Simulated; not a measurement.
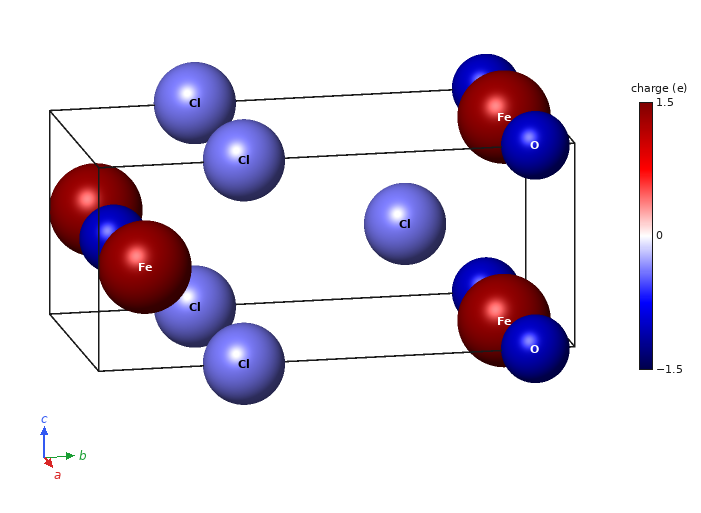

The image is a spheres-only drawing of a crystal, viewed slightly off an axis. Thin lines show the simulation cell, with boundary atoms drawn in all their periodic places. The atoms of this FeClO cell are coloured by their Bader charge.

All computed values are from DFT, PAW plane waves, PBE. Settings: E_cut = 420 eV, k-points on a 9×5×10 grid, Fermi-Dirac smearing of 0.1 eV, no spin polarisation (a spin-restricted run, not always the ground state). The pressure of the cell is -10 GPa.

> Interpret the colouring.

Most positive: Fe; most negative: O. Charges: about Fe +1.3 e; Cl -0.4 e; O -1.0 e.

Provenance: a structure as deposited in the Crystallography Open Database, scaled to 104.5 % of the listed volume; not relaxed. A calculation with the program used it as input.

At this level of theory the cell isn't at rest (stretched, at -10 GPa and force components up to 1.9 eV/Å), so its distances can differ from those at equilibrium, the more so the softer the solid.

The run behind this (6 atoms in its input) took 69 s of wall time on one thread (processor not recorded). The program was a development build.
